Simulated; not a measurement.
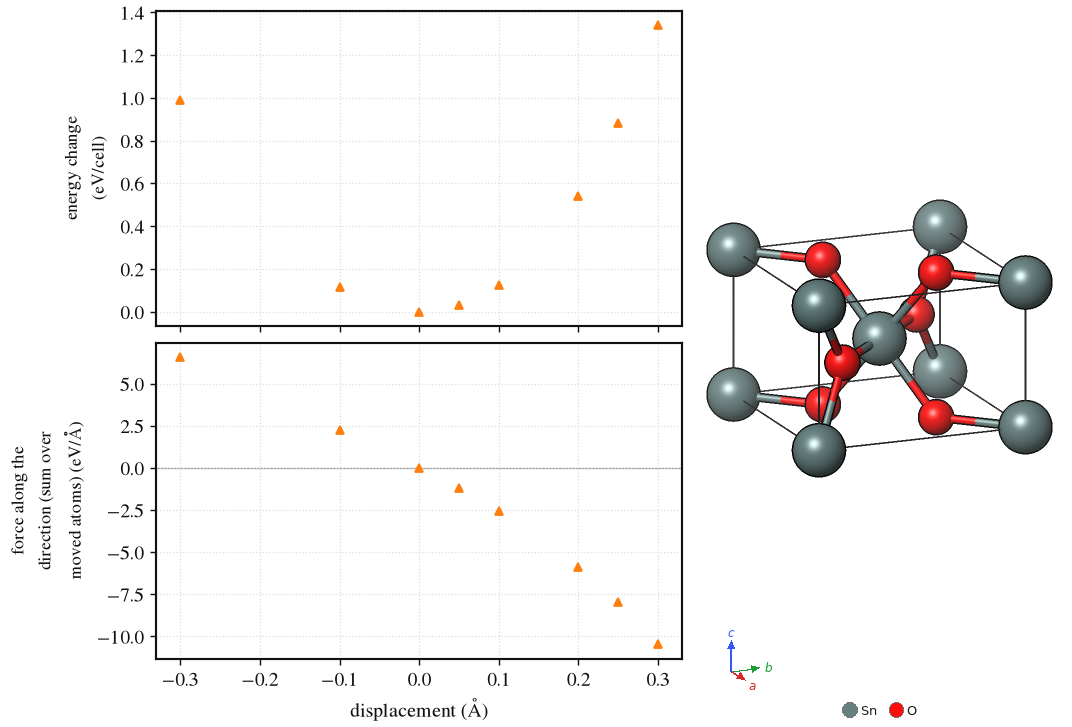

The plot gives the computed energy change and force along the direction (sum over moved atoms) against displacement for SnO₂, space group P4_2/mnm (No. 136). The cell is drawn beside the plot.

Structure:
```
CELL_PARAMETERS angstrom
4.76022 0.00000 0.00000
0.00000 4.76022 0.00000
0.00000 0.00000 3.20057
ATOMIC_POSITIONS crystal
Sn 0.00000 0.00000 0.00000
Sn 0.50000 0.50000 0.50000
O 0.30589 0.30589 0.00000
O 0.19411 0.80589 0.50000
O 0.69411 0.69411 0.00000
O 0.80589 0.19411 0.50000
```

Method: one atom of a crystal moved along a line, all else fixed, by plane-wave density functional theory with PAW datasets, free energies less that of the undisturbed cell; scalar-relativistic. Level: r2SCAN, no spin polarisation.

```
       setting                                          value
   wave cutoff                                         500 eV
        k mesh                                          6×6×8
   occupations                                       Gaussian
smearing width                                        0.05 eV
       k shift                         (0, 0, 0) (mesh steps)
         start                                        relaxed
    moved atom                                              3
     direction  (-0.7071, -0.7071, 0) (Cartesian unit vector)
```

The points at displacement −0.20 Å and 0.15 Å are left out of the plot. What values does the calculation give there?

```csv
displacement (Å),energy change (eV/cell),force along the direction (sum over moved atoms) (eV/Å)
-0.20,0.44,4.4
0.15,0.29,-4.1
```

Time and hardware: 9 of the runs behind this (r2SCAN single point; inputs of 6 atoms) took 7.9 to 17 s of wall time each (median 12 s), on 1 to 2 threads of Arm Neoverse V2 or Intel Xeon 6975P-C (Granite Rapids). Launch command of the longest: `dft run input.yaml --threads 1 --pin off --max-ram 2560MiB --backend cpu --events-out ev --progress --plain --runs-dir out`. The hosts were shared, and the program was a development build.
